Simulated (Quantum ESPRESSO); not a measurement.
# A series of single points on N

System: N (2 atoms in the cell).
Method: Kohn-Sham DFT of a periodic cell, PBE, SSSP 1.3 efficiency PBE, no spin polarisation (Quantum ESPRESSO 7.5).

The 7 runs differ only in the geometry, by an even scaling of the cell at fixed fractional positions. The structure derives from a Materials Project entry.

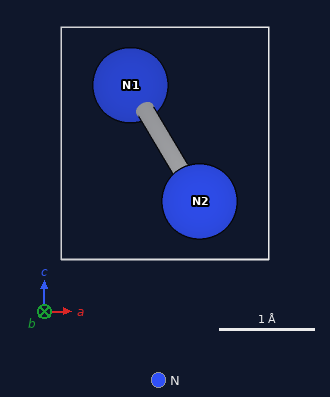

Figure 1. The structure of run 4 (ball-and-stick view of the cell of the calculation, along the b axis; atoms are numbered from 1 in the order of the input).

### Input of run 4
```
&CONTROL
  calculation = 'scf'
  prefix = 'pwscf'
  outdir = './tmp'
  pseudo_dir = './pseudo'
  tprnfor = .true.
  tstress = .true.
  disk_io = 'nowf'
/
&SYSTEM
  ibrav = 0
  nat = 2
  ntyp = 1
  ecutwfc = 60
  ecutrho = 480
  nbnd = 10
  occupations = 'smearing'
  smearing = 'fd'
  degauss = 0.00367493
/
&ELECTRONS
  conv_thr = 4d-10
  electron_maxstep = 120
  mixing_beta = 0.5
/
ATOMIC_SPECIES
N     14.0070 N.pbe-n-radius_5.UPF
CELL_PARAMETERS angstrom
   2.5194737886    0.0000000000    0.0000000000
  -1.2597368943    2.1819283051    0.0000000000
   0.0000000000    0.0000000000    2.4460020000
ATOMIC_POSITIONS crystal
N      0.3333333333    0.6666666667    0.7500000000
N      0.6666666667    0.3333333333    0.2500000000
K_POINTS automatic
12 12 11 0 0 0
```

Command:
```bash
OMP_NUM_THREADS=1 pw.x -in pw.in > pw.out
```

Run 2 differs from it as follows:
```diff
-   2.5194737886    0.0000000000    0.0000000000
-  -1.2597368943    2.1819283051    0.0000000000
-   0.0000000000    0.0000000000    2.4460020000
+   2.4854226714    0.0000000000    0.0000000000
+  -1.2427113357    2.1524391725    0.0000000000
+   0.0000000000    0.0000000000    2.4129438665
```

### Results, with one run withheld

```tsv
run	volume per atom (Å³)	free energy per atom, from the lowest run given (meV)	pressure (GPa)
1	6.320	52.45	24.24
2	6.454	?	?
3	6.589	19.61	13.72
4	6.723	9.45	9.11
5	6.858	3.02	4.87
6	6.992	0.00	0.96
7	7.127	0.16	−2.67
```

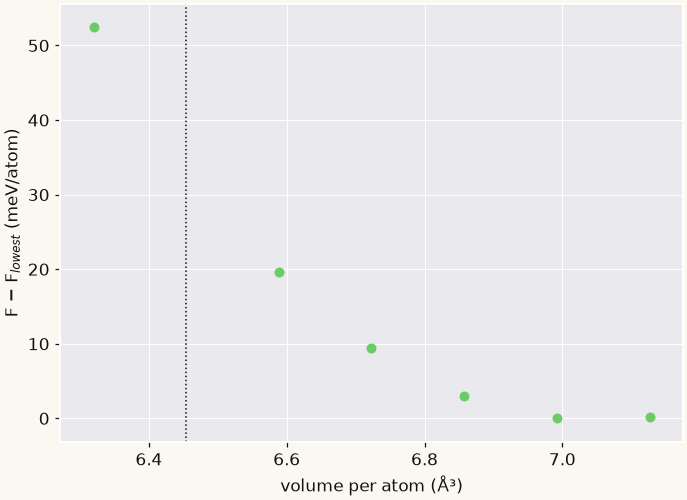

Figure 2. Free energy per atom of the runs given; the dotted line marks run 2.

Fit the runs given and predict run 2.

A cubic polynomial in V^(−2/3) (the Birch–Murnaghan form), fitted to the 6 runs given, misses them by at most 0.02 meV per atom. With x = V^(−2/3) − 0.27972 Å⁻², it reads F = 7.3625 + 1956.8 x + 1.2365e+05 x² − 1.5701e+05 x³ (meV per atom). At run 2 it gives 33.88 meV per atom, and the run itself gives 33.82. The slope of the fit gives a pressure −dF/dV of 19.51 GPa there, and the run prints 18.75 GPa. The two needn't agree exactly: the fit is approximate, and the printed stress is taken on a finite basis. The fit has its minimum at 7.052 Å³ per atom, where V d²F/dV² gives 190 GPa. Cell shape and fractional positions are held, so this is the stiffness under even scaling; the relaxed bulk modulus wasn't computed.

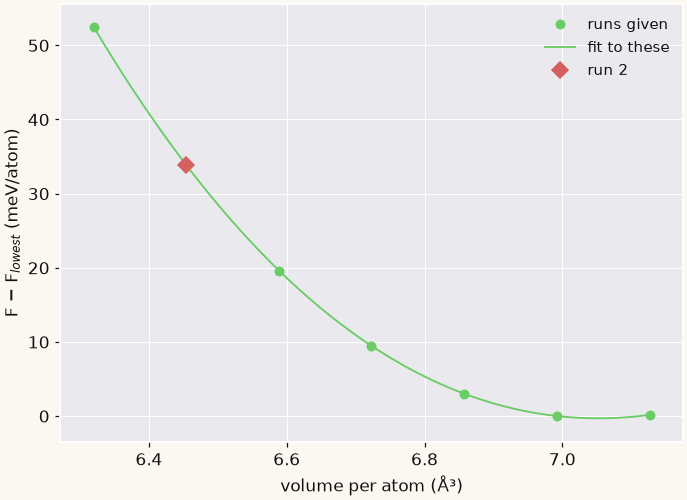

Figure 3. The fit and the withheld run.

### Some lines of the output (run 2)
```
[...]
     unit-cell volume          =      87.1114 (a.u.)^3
     number of k points=   114  Fermi-Dirac smearing, width (Ry)=  0.0037
     total energy              =     -39.83993686 Ry
     total energy              =     -39.84027609 Ry
     total energy              =     -39.84033481 Ry
     total energy              =     -39.84034029 Ry
     total energy              =     -39.84034044 Ry
     the Fermi energy is    11.0612 ev
!    total energy              =     -39.84034044 Ry
     The total energy is F=E-TS. E is the sum of the following terms:
     Computing stress (Cartesian axis) and pressure
          total   stress  (Ry/bohr**3)                   (kbar)     P=      187.49
```

Cost: 7 timed runs behind this (PBE single point; inputs of 2 atoms) needed 4.8 to 5.7 s of wall time each (median 5.1 s), on one thread of Intel Xeon 6975P-C (Granite Rapids). The hosts were shared with other jobs.
